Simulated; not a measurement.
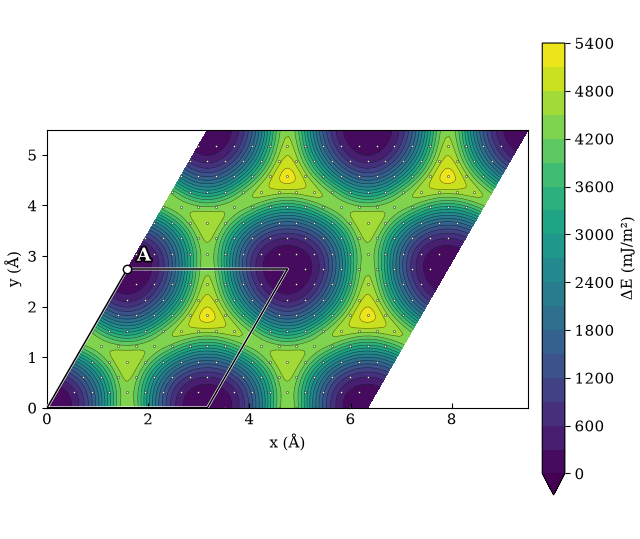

MgO₂ (R-3m, No. 166; 9 atoms in the cell). Gamma surface: rigid slide across a plane, one fault a cell; the plane is (0 0 1) of the conventional cell, and the faces at the cut hold O and O. Places are given modulo a cell vector. The map is drawn in real space over the plane of the slide. Nothing is relaxed (rigid halves, spacing across the cut fixed). Grid: 9 × 9 points; 19 points were computed and 62 follow by symmetry. Energies: mJ/m², counted from the lowest grid point. The band gap closes in part of the range. Theory: DFT PBEsol, scalar-relativistic, plane waves, PAW. Settings: cutoff 520 eV, k-mesh 10×10×3 in the order of the run's cell vectors, gaussian smearing 0.05 eV, no spin polarisation.

The picture shows filled contours, dots at the grid points, the outline of one cell of the 2 × 2 shown, the point A. Between grid points the surface is interpolated.

Q: Find the lowest pass out of the well at A.

A: The easiest path leads from the well at (0/9, 0/9) of the cell vectors to its copy one period on. Its highest point lies about 4400 mJ/m² above the bottom of the first well on the interpolated surface, at (4/9, 4/9) of the cell vectors. The start is the relaxed structure and all else is held, so a fully relaxed path at this level can only be lower.

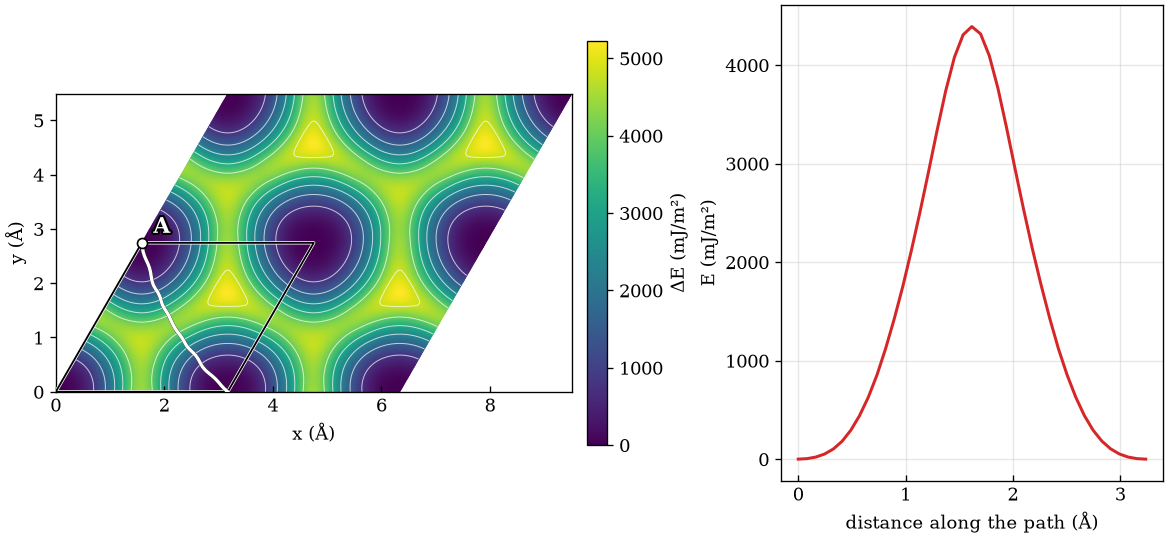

Drawn: a smooth colour map with a few white contour lines, a line along the lowest path, the outline of one cell of the 2 × 2 shown, the energy along the path at the right. Between grid points the surface is interpolated.

PAW datasets: the set soft_1.

Cost: the run behind this (9 atoms in its input) took 13 min of wall time on 2 threads of Arm Neoverse N1. Command: `dft run input.yaml --threads 2 --pin off --max-ram 4096MiB --backend cpu --events-out ev --progress --plain --runs-dir out`. The host was shared with other jobs. The program was a development build.
